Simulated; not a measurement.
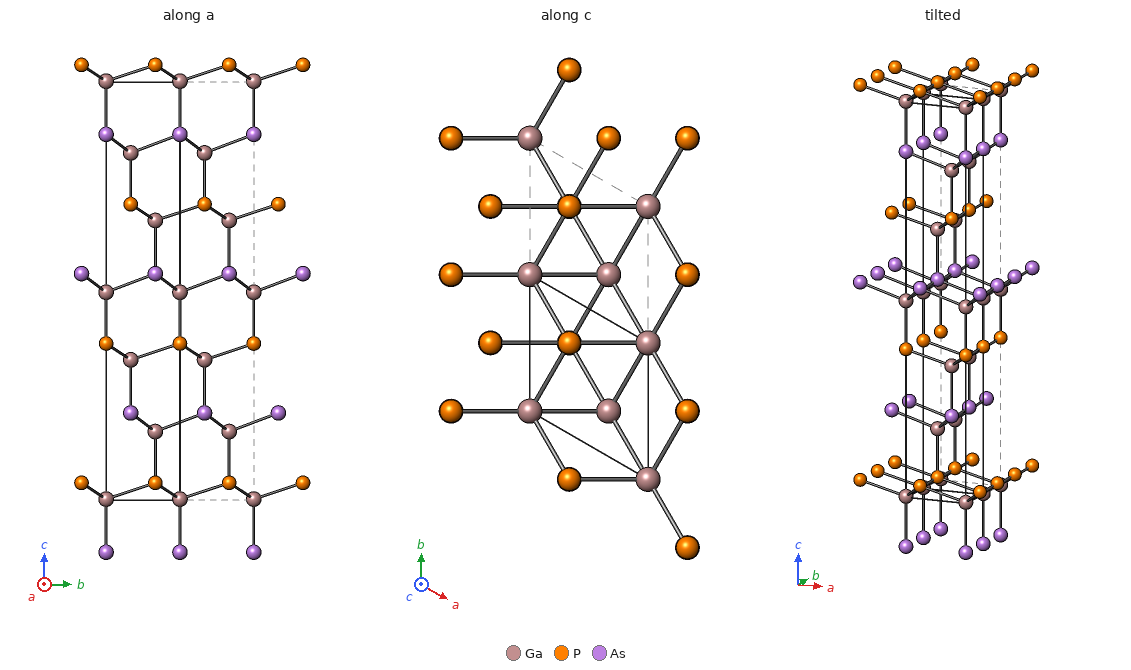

Drawn in the ball-and-stick manner and seen along the a axis, along the c axis and slightly off an axis. The drawing covers 1×2×1 cells, and the solid lines enclose one conventional unit cell. Some neighbours outside the box are added.

- The solid is Ga$_{2}$AsP.
- The structure has R3m (No. 160) symmetry and a rhombohedral (trigonal R) lattice.
- One cell contains 6 Ga, 3 As, 3 P, 12 atoms in all.
- Each P has four Ga in a tetrahedral arrangement. Each As atom has four Ga in a tetrahedral arrangement around it. Ga takes two kinds of site: 3a with three P and one As in a tetrahedral arrangement; 3a with three As and one P in a tetrahedral arrangement.
- The bonds build a three-dimensional framework.

The cell started as a structure listed in the Materials Project. It was relaxed with DFT r2SCAN, scalar-relativistic, plane waves, PAW under a constraint or pressure on the cell, so some stress remains.

At this level of theory the cell isn't at rest (compressed, at 5 GPa), so its distances can differ from those at equilibrium, the more so the softer the solid.

A run of the calculation behind this (4 atoms in its input) took 1.8 min of wall time on one thread of Intel Xeon 6975P-C (Granite Rapids), with a peak memory of 0.88 GiB. The host was shared, so the time is rough. The program was a development build.
